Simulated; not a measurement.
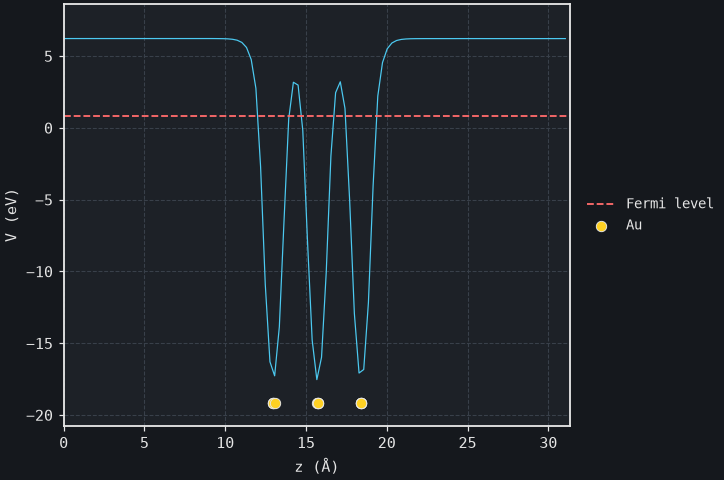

Plane-averaged electrostatic potential energy of an electron across the slab; circles at the bottom mark the heights of the atoms.

System: Au (slab), 12 atoms in the cell.

```xyz
12
Lattice="5.5745 0.0000 0.0000 -2.7872 4.8276 0.0000 0.0000 0.0000 31.3428" Properties=species:S:1:pos:R:3 pbc="T T T"
Au    2.2766    0.8466   18.4649
Au   -0.5094    0.8214   18.4665
Au    0.8645    3.2487   18.4602
Au   -1.9080    3.2468   18.5720
Au    0.8081    1.6797   21.2006
Au    3.5961    1.6798   21.2382
Au   -0.5859    4.0941   21.2357
Au    2.2015    4.0924   21.2263
Au   -0.6149    2.5012   23.9330
Au    2.1697    2.5014   23.9290
Au    0.7772    0.0894   23.9285
Au    3.5648    0.0879   23.9234
```

DFT PBE, scalar-relativistic, plane waves, PAW, no spin polarisation, 9×9×1 k mesh, 420 eV cutoff.

**Read off the work function of each face.**

The work function is 5.39 eV on the top face and 5.40 eV on the bottom face. The two vacuum levels nearly agree, so the slab has next to no dipole along its normal.

**How thick are slab and vacuum?**

The outermost atoms are 5.5 Å apart, which leaves 25.9 Å of vacuum in a cell 31.3 Å high.

Spin-orbit coupling is left out, which matters for Au.

Run time: the PBE single point behind this (12 atoms in its input) took 63 s of wall time on 8 threads of Intel Xeon Platinum 8488C (Sapphire Rapids), with a peak memory of 5.9 GiB. Launch command: `dft run input.yaml --threads 8 --pin off --max-ram 20480MiB --backend cpu --events-out ev --progress --plain --runs-dir out`. The host was shared, and the program was a development build.
